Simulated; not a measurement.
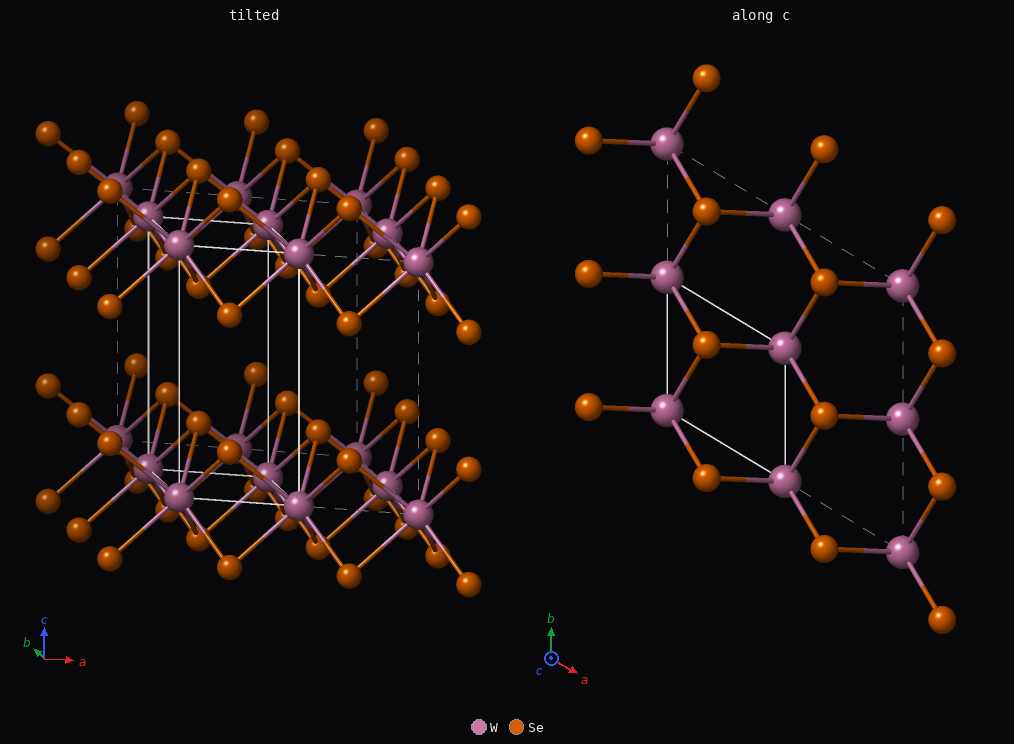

Ball-and-stick drawing of the structure, looking slightly off an axis and along the c axis. A block of 2×2×1 cells is shown, with one simulation cell in solid outline. Some neighbours outside the box are added.

Input
```yaml
crystal:
  lattice:
    - [3.438992878, 0.0, 0.0]
    - [-1.719496439, 2.8554699863, 0.0]
    - [0.0, 0.0, 7.1842669523]
  atoms:
    - { symbol: W, position: [-0.0018005424, -0.0036010847, 0.0] }
    - { symbol: Se, position: [0.3342336045, 0.6684672091, 0.2285019828] }
    - { symbol: Se, position: [0.3342336045, 0.6684672091, 0.7714980172] }
kpoints:
  mp_grid: { grid: [12, 12, 4] }
  band_path:
    path:
      - [0.0, 0.0, 0.0]
      - [0.5, 0.0, 0.0]
      - [0.3333333333, 0.3333333333, 0.0]
      - [0.0, 0.0, 0.5]
      - [0.5, 0.0, 0.5]
      - [0.3333333333, 0.3333333333, 0.5]
      - [0.348958, 0.325521, 0.0]
    npoints: 1
hamiltonian:
  xc: pbe
scf:
  occupations: { method: fermi_dirac, width: 0.02 }
  n_extra_bands: 4
output:
  forces: true
  stress: true
  eigenvalues: true
  write_density: true
  write_potential: true
  elf: true
  volumetric_format: npy
```
Run as:
```sh
dft run input.yaml --threads 4 --pin off --max-ram 5529MiB --backend cpu --events-out ev --progress --plain --runs-dir out
```

The numbers come from DFT, PBE, plane waves, PAW, using E_cut = 420 eV, a 12×12×4 sampling of the Brillouin zone, Fermi-Dirac smearing of 0.02 eV, no spin polarisation.

Metal or not?

A semiconductor at this level, with a gap of 1.07 eV, indirect; the smallest direct gap is 1.31 eV.

How far is the cell from zero pressure?

The computed pressure is 0.1 GPa, close to zero. The stress isn't hydrostatic: its largest component is 3.9 GPa in size.

It goes back to a structure listed in the Materials Project. The cell was then strained or its atoms displaced on purpose. The program was used for an electronic-structure calculation on it.

Run time: the PBE single point behind this (3 atoms in its input) took 6.9 s on 4 threads of Arm Neoverse V1, with a peak memory of 0.48 GiB. The host was shared, so the time is rough. The program was a development build.
